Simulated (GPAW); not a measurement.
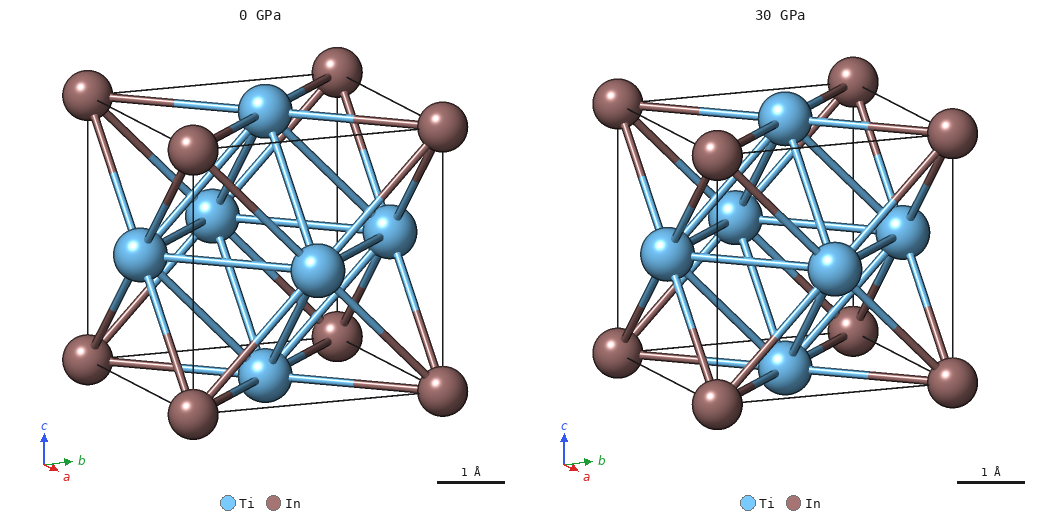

Ti₃In, Cu₃Au (L1₂) type, space group Pm-3m (No. 221), relaxed (cell and atoms) under a series of hydrostatic pressures; the conventional cell is drawn at the lowest and the highest, to one scale (sticks follow a distance rule). The start was a structure listed in the Materials Project. It needn't be the stable form of this composition.

Alike in all runs: GPAW 26.7.0; functional PBEsol; potentials PAW data sets generated in the run's folder for this functional; cutoff 600 eV; k mesh 6 × 6 × 6 on the run's cell of 4 atoms; occupations fermi-dirac, width 0.05 eV; no spin polarisation; no spin-orbit coupling.

```tsv
pressure (GPa)	volume (Å³/atom)	a (Å)
0.1	17.278	4.104
2.0	17.021	4.083
5.0	16.643	4.053
9.9	16.096	4.008
20.0	?	?
30.0	14.483	3.869
```

### Fit a third-order Birch-Murnaghan equation to the rows given and use it to fill in the volume that is left out.

The fit gives V0 = 17.30 Å³/atom, B0 = 119 GPa and B0′ = 3.9, which puts the volume at 20.0 GPa at 15.19 Å³/atom. The run gave volume 15.188 Å³/atom; a 3.931 Å.

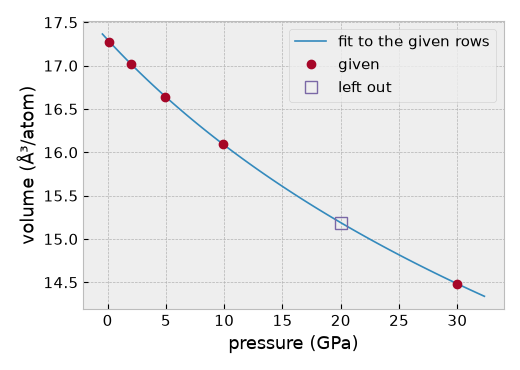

Volume against pressure, with the fit. The structure was kept in its own symmetry, so a change to another phase within this range wouldn't be seen.

Caveat: the grids may change between steps.

Time and hardware: 6 timed runs behind this (PBEsol cell relaxation; inputs of 4 atoms) took 81 s to 2.2 min of wall time each (median 1.8 min), on one thread of Intel Xeon Platinum 8488C (Sapphire Rapids). The hosts were shared, so the times are rough.
